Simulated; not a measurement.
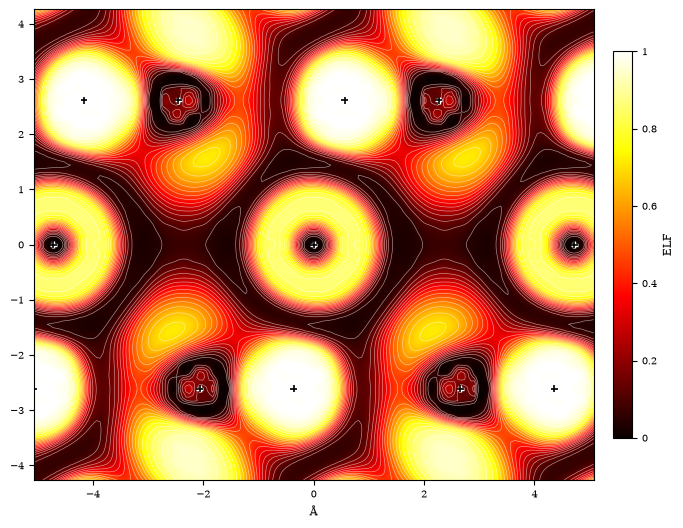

The ELF on a plane through atoms (crosses mark nuclei in the plane).

Theory: DFT r2SCAN, scalar-relativistic, plane waves, PAW.

Candidates:
A. MnSe, a = 4.12 Å, b = 4.12 Å, c = 5.53 Å, α = 90.00°, β = 90.00°, γ = 90.00°. Space group I-4m2; changed on purpose from its base cell (strain +0.000 along x and y, -0.050 along z, atoms carried along); computed pressure about 7 GPa in this cell; spin-polarised.
B. SrAl$_{2}$H$_{2}$, a = 4.53 Å, b = 4.53 Å, c = 4.72 Å, α = 90.00°, β = 90.00°, γ = 120.00°. Space group P3m1; changed on purpose from its base cell (all Sr atoms moved -0.100 Å, as atom 1 along Cartesian [0 0 1]).

**Which candidate gave the map?**

Candidate B: SrAl$_{2}$H$_{2}$ on the (110) plane of the conventional cell, which holds Sr, Al and H. Al–H (1.71 Å): the ELF climbs to about 1 towards the hydrogen. Sr–H (2.64 Å): the ELF climbs to about 1 towards the hydrogen.

Run times: of two timed runs behind this (r2SCAN single point; inputs of 2 to 5 atoms), the shorter took 74 s of wall time and the longer 92 s, on one thread of Arm Neoverse V1. The hosts were shared, so the times are rough. The program was a development build.
